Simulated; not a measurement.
```xyz
12
Lattice="5.6555 0.0000 0.0000 -2.8278 4.8978 0.0000 0.0000 0.0000 6.2344" Properties=species:S:1:pos:R:3 pbc="T T T"
P     2.8278    1.6326    4.6758
P     0.0000    3.2652    1.5586
F     2.8277    3.1891    4.6758
F    -1.3479    4.0434    1.5586
F     0.0000    3.2652    3.1662
F     2.8278    1.6326    0.0490
F     2.8278    1.6326    3.0682
F     0.0000    3.2652    6.1854
F     0.0000    1.7087    1.5586
F     4.1757    0.8544    4.6758
F     1.4798    0.8544    4.6758
F     1.3480    4.0434    1.5586
```

Space group P6₃/mmc; a structure from a database of computed crystals, not necessarily the ambient phase.

Theory: DFT PBE+D3(BJ), scalar-relativistic, plane waves, PAW.

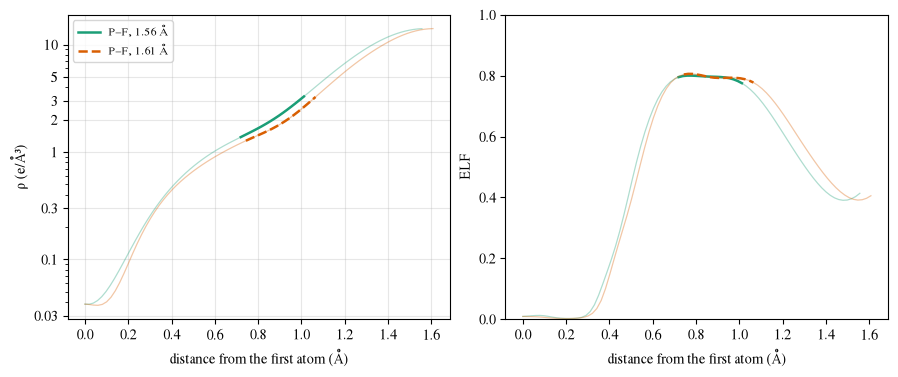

PF₅. Valence pseudo-density and ELF along straight lines between neighbouring atoms. Thin, pale parts lie inside the atomic spheres.

In a PAW calculation such maps are meaningful between the atoms, not at the nuclei.

### Compare the contacts.

P–F (1.56 Å): ρ is about 1.6 e/Å³ halfway; the ELF peaks at about 0.80 between the atoms.
P–F (1.61 Å): ρ at the midpoint is about 1.4 e/Å³; the ELF peaks at about 0.80 between the atoms.

A run of the PBE+D3(BJ) cell relaxation behind this (12 atoms in its input) took 26 s of wall time on 2 threads of Intel Xeon Platinum 8488C (Sapphire Rapids). Launch command: `dft run input.yaml --threads 2 --pin off --max-ram 5120MiB --backend cpu --events-out ev --progress --plain --runs-dir out`. The host was shared, and the program was a development build.
